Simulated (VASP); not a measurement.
**AlGaP2: 7 runs along one coordinate**

System: AlGaP2 (P-4m2, 4 atoms in the cell).
Method: Kohn-Sham DFT of a periodic cell, PBE, VASP PAW PBE potentials, recommended, no spin polarisation (VASP 6.6.1).

The 7 runs differ only in the geometry, by an even scaling of the cell at fixed fractional positions. The structure derives from a Materials Project entry.

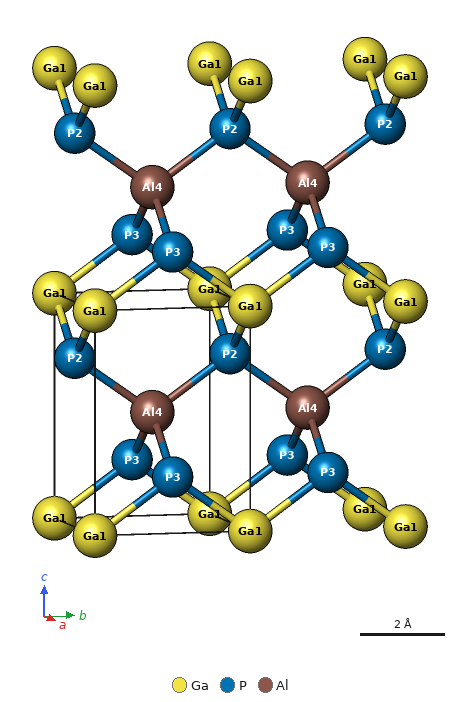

Figure 1. The structure of run 4 (ball-and-stick view of the cell of the calculation, repeated 1 × 2 × 2, seen slightly off an axis; atoms are numbered from 1 in the order of the input).

**INCAR of run 4**
```
SYSTEM = AlGaP2
ALGO     = Normal         ! electronic algorithm
EDIFF    = 1E-7           ! SCF threshold, eV
ENCUT    = 520            ! plane-wave cutoff, eV
GGA      = PE             ! functional
ISIF     = 2              ! what is computed and relaxed
ISMEAR   = -1             ! smearing method
LASPH    = .True.         ! aspherical terms in the spheres
LCHARG   = .False.        ! write CHGCAR
LREAL    = .False.        ! projectors in reciprocal space
LWAVE    = .False.        ! write WAVECAR
NBANDS   = 21             ! bands
NELM     = 100            ! most SCF steps
PREC     = Accurate       ! precision mode
SIGMA    = 0.05           ! smearing width, eV
```

**KPOINTS of run 4**
```
k-points
0
Gamma
  7 7 5
  0 0 0
```

**POSCAR of run 4**
```
AlGaP2
1.0
    3.8654923400      0.0000000000      0.0000000000
    0.0000000000      3.8654923400      0.0000000000
    0.0000000000      0.0000000000      5.4556078100
Ga P Al
1 2 1
Direct
    0.0000000000      0.0000000000      0.0000000000
    0.5000000000      0.0000000000      0.7496088000
    0.0000000000      0.5000000000      0.2503912000
    0.5000000000      0.5000000000      0.5000000000
```

Command:
```bash
cat potpaw_PBE.64/Ga_d/POTCAR potpaw_PBE.64/P/POTCAR potpaw_PBE.64/Al/POTCAR > POTCAR
mpirun -np 1 vasp_std > vasp.out
```

Lattice vectors (Å) and fractional positions of run 4:
```
   3.865492    0.000000    0.000000
   0.000000    3.865492    0.000000
   0.000000    0.000000    5.455608
Ga  0.000000  0.000000  0.000000
P   0.500000  0.000000  0.749609
P   0.000000  0.500000  0.250391
Al  0.500000  0.500000  0.500000
```

Run 6 has the same physical settings and fractional positions; its lattice vectors (Å) are:
```
   3.916360    0.000000    0.000000
   0.000000    3.916360    0.000000
   0.000000    0.000000    5.527400
```

**Results, with one run withheld**

```csv
run,volume per atom (Å³),"free energy per atom, from the lowest run given (meV)",pressure (GPa),gap on the mesh (eV)
1,19.157,40.83,8.21,1.52
2,19.564,22.85,5.92,1.56
3,19.972,10.41,3.86,1.60
4,20.379,2.96,2.00,1.63
5,20.787,0.00,0.33,1.66
6,21.195,?,?,?
7,21.602,5.83,−2.54,1.69
```

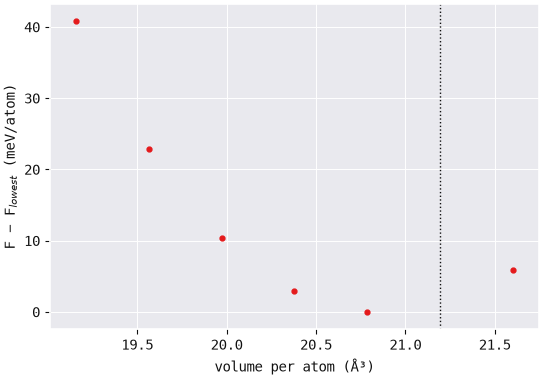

Figure 2. Free energy per atom of the runs given; the dotted line marks run 6.

Estimate the energy of run 6 from the others.

A cubic polynomial in V^(−2/3) (the Birch–Murnaghan form), fitted to the 6 runs given, misses them by at most 0.01 meV per atom. With x = V^(−2/3) − 0.13475 Å⁻², it reads F = 5.3672 + 3840.5 x + 6.7821e+05 x² + 9.047e+05 x³ (meV per atom). At run 6 it gives 1.10 meV per atom, and the run itself gives 1.09. The slope of the fit gives a pressure −dF/dV of −1.17 GPa there, and the run prints −1.18 GPa. The fit has its minimum at 20.875 Å³ per atom, where V d²F/dV² gives 79.6 GPa. Cell shape and fractional positions are held, so this is the stiffness under even scaling; the relaxed bulk modulus wasn't computed. The gap on the mesh goes, without turning, from 1.52 eV in run 1 to 1.69 eV in run 7; run 6 has 1.69 eV. These are gaps of this functional on this mesh, which can miss the band edges; they aren't the measured gap.

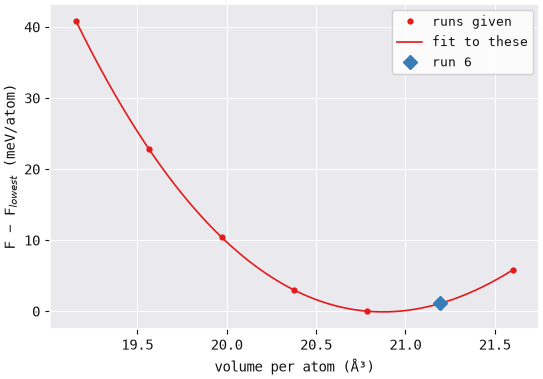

Figure 3. The fit and the withheld run.

**OSZICAR and lines of OUTCAR (run 6)**
```
N       E                     dE             d eps       ncg     rms          rms(c)
DAV:   1     0.142074961094E+03    0.14207E+03   -0.11766E+04  1312   0.140E+03
DAV:   2    -0.450271227106E+01   -0.14658E+03   -0.13894E+03  1397   0.330E+02
DAV:   3    -0.196229652124E+02   -0.15120E+02   -0.14914E+02  1525   0.851E+01
DAV:   4    -0.200801185409E+02   -0.45715E+00   -0.45637E+00  1638   0.154E+01
DAV:   5    -0.200922673267E+02   -0.12149E-01   -0.12147E-01  1674   0.226E+00    0.596E+00
DAV:   6    -0.195415880036E+02    0.55068E+00   -0.94483E-01  1966   0.116E+01    0.384E+00
DAV:   7    -0.194839593867E+02    0.57629E-01   -0.37687E-01  1468   0.286E+00    0.160E+00
DAV:   8    -0.194845714181E+02   -0.61203E-03   -0.35988E-02  1592   0.207E+00    0.240E-01
DAV:   9    -0.194851771746E+02   -0.60576E-03   -0.35618E-03  1702   0.863E-01    0.125E-01
DAV:  10    -0.194853172501E+02   -0.14008E-03   -0.35505E-04  1517   0.130E-01    0.563E-02
DAV:  11    -0.194855029813E+02   -0.18573E-03   -0.25078E-04  1430   0.949E-02    0.106E-02
DAV:  12    -0.194855032355E+02   -0.25419E-06   -0.10111E-05  1701   0.227E-02    0.114E-02
DAV:  13    -0.194855052304E+02   -0.19949E-05   -0.40828E-06  1415   0.107E-02    0.384E-03
DAV:  14    -0.194855053657E+02   -0.13534E-06   -0.23668E-07  1699   0.589E-03    0.101E-03
DAV:  15    -0.194855054408E+02   -0.75069E-07   -0.35635E-08   875   0.131E-03
   1 F= -.19485505E+02 E0= -.19485505E+02  d E =-.317930E-08
[... from OUTCAR:]
  free energy    TOTEN  =       -19.48550544 eV
  energy without entropy =      -19.48550544  energy(sigma->0) =      -19.48550544
 E-fermi :   5.0347     XC(G=0):  -9.3383     alpha+bet :-10.6913
  free  energy   TOTEN  =       -19.4855054408 eV
  energy  without entropy=      -19.4855054376  energy(sigma->0) =      -19.48550544
```

Wall times with 4 atoms in the input: PBE single point, 21 s; PBE equation of state (6 runs), 22 to 28 s each. They ran on one MPI rank of AMD EPYC 9R45 (Zen 5). Each time covers all that its run computed. The hosts were shared with other jobs.
